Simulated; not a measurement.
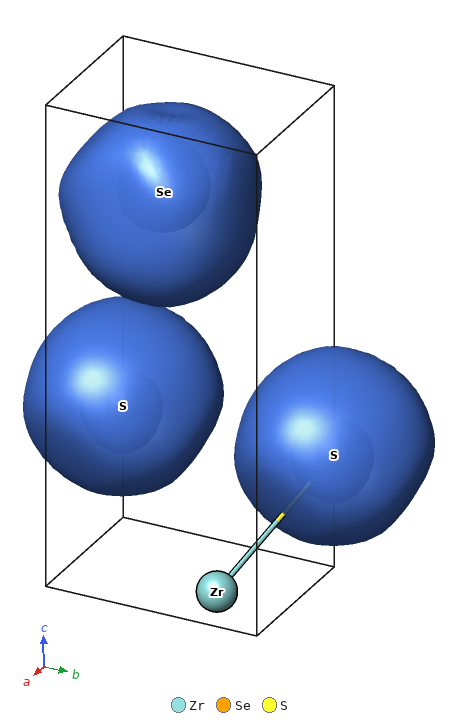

Figure. ZrSeS. Isosurface of the ELF at 0.7 (blue), seen slightly off an axis. Only the valence region is drawn (cores and ρ < 0.01 e/Å³ removed). Sticks mark near contacts.

Space group P1; a structure from a database of computed crystals, not necessarily the ambient phase; changed on purpose from its base cell (all atoms moved at random, cell strained at random); not relaxed (largest force 1.0 eV/Å); computed pressure about −3 GPa in this cell.

All numbers below come from DFT PBE, scalar-relativistic, plane waves, PAW.

```
CELL_PARAMETERS angstrom
1.88844 -3.28660 0.00010
3.80935 0.01875 0.00701
0.01166 0.00655 6.35303
ATOMIC_POSITIONS crystal
Zr 0.65644 0.68516 0.01065
Se 0.30556 0.30376 0.75069
S 0.03800 0.01109 0.23866
```

Identify the bonds, lone pairs and shells in this picture.

The ELF exceeds this value in one region wrapped around S (its valence shell) and one region wrapped around Se (its valence shell), counted in one cell of 3 atoms. Any copies at cell faces, edges or corners count once. Profiles from the grid: Zr–S (2.50 Å): the ELF peaks at about 0.85 in the valence shell of S, 0.8 Å from its nucleus, and is about 0.40 at the midpoint. Zr–Se (2.63 Å): the ELF is about 0.50 at the midpoint.

Cost: the PBE single point behind this (3 atoms in its input) took 2 min on one thread (processor not recorded). Launch command: `dft run input.yaml --threads 1 --pin off --max-ram 1331MiB --backend cpu --events-out ev --progress --plain --runs-dir out`. The program was a development build.
